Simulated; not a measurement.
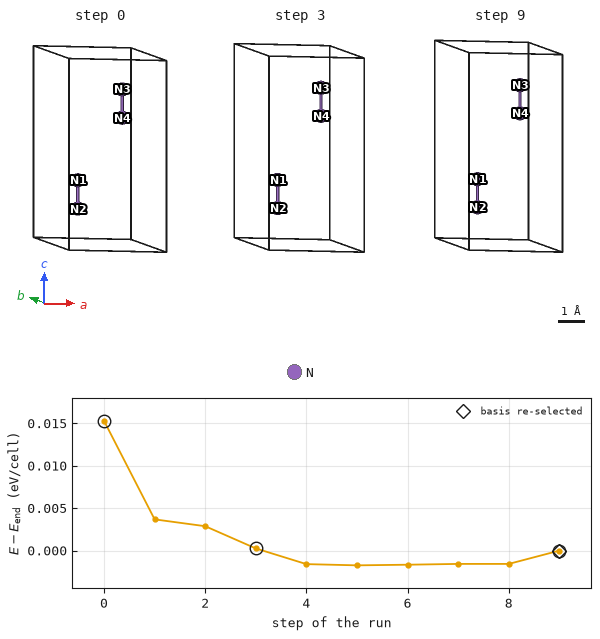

Frames of a relaxation of solid N (set up in P6_3/mmc), marked on the history of the run. Style: ball-and-stick. Shown: the cell of the calculation, slightly off an axis.

Case: relaxed again at another level of theory.

These are results of DFT r2SCAN+D3(BJ), scalar-relativistic, plane waves, PAW, not measurements. Settings: plane-wave cutoff 500 eV; k-point mesh 6 × 6 × 4; occupations gaussian; smearing width 0.02 eV; no spin polarisation; cell and atoms relaxed; force threshold 0.02 eV/Å; at most 50 steps.

### Describe the path.

After 8 accepted moves (9 points after the start) the energy has fallen by 15.3 meV per cell of the calculation. Largest force component: 1.3 eV/Å at the start, 0.00057 eV/Å at the end. The pressure goes from −1.63 to 0.01 GPa. The SCF was repeated once at an unchanged geometry on a basis and grid sized afresh for the cell, which shifted the energy by 1.6 meV per cell of the calculation at most. The largest moves relative to the cell, 0.021 Å, are those of N1, N2, N3 and N4. N3 goes along −c. The volume changes by −5.1 %, with a = b 3.809 → 3.655 Å (−4.1 %), c 7.466 → 7.695 Å (+3.1 %). Near-neighbour distances that change, for instance: N1–N2 1.102 → 1.093 Å. The space group stays P6_3/mmc (No. 194). Cost: 18 s on 2 threads of Arm Neoverse V2, on a shared host, peak memory 0.56 GiB. Energy changes below include the shifts from bases selected anew. From step 0 to 3: volume −3.4 %, energy −15.0 meV per cell of the calculation. From step 3 to 9: volume −1.8 %, energy −0.3 meV per cell of the calculation.

```tsv
step	E − E(0), meV/atom	largest force component, eV/Å	pressure, GPa	volume, Å³/atom	note
0	0.00	1.2570	-1.63	23.455	
1	-2.90	0.1528	0.13	23.338	
2	-3.10	0.0276	-0.02	23.225	
3	-3.76	0.1789	-0.25	22.669	
4	-4.22	0.1458	-0.17	22.094	
5	-4.26	0.0344	-0.03	22.109	
6	-4.24	0.0029	0.00	22.183	
7	-4.22	0.0262	0.04	22.254	
8	-4.22	0.0000	0.00	22.256	
9	-3.82	0.0006	0.01	22.256	same geometry, new basis
```
